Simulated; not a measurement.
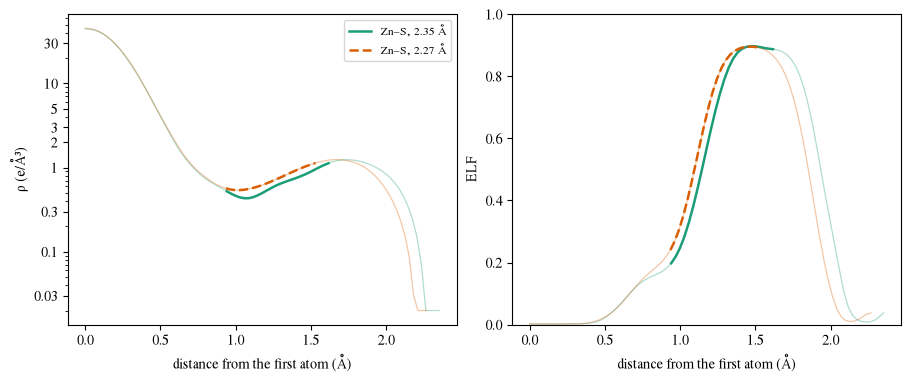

*ZnS. Valence pseudo-density and electron localisation function along straight lines between neighbouring atoms. Thin, pale parts lie inside the atomic spheres.*

Space group P6₃mc; not relaxed (largest force 0.4 eV/Å); computed pressure about 5 GPa in this cell.

The calculation used Kohn-Sham DFT of a periodic cell, r2SCAN with D4, built-in PAW.

In a PAW calculation such maps are meaningful between the atoms, not at the nuclei.

Compare the contacts.

Zn–S (2.35 Å): ρ is about 0.5 e/Å³ halfway, with its minimum of 0.43 e/Å³ about 1.1 Å from Zn; the ELF peaks at about 0.90 in the valence shell of S, 0.9 Å from its nucleus, and is about 0.55 at the midpoint.
Zn–S (2.27 Å): ρ is about 0.58 e/Å³ halfway; the ELF peaks at about 0.90 in the valence shell of S, 0.8 Å from its nucleus, and is about 0.60 at the midpoint.

Timing: the r2SCAN+D4 single point behind this (4 atoms in its input) took 16 s on 2 threads of Intel Xeon at 2.5 GHz (Skylake/Cascade Lake), with a peak memory of 0.51 GiB. The host was shared, so the time is rough. The program was a development build.
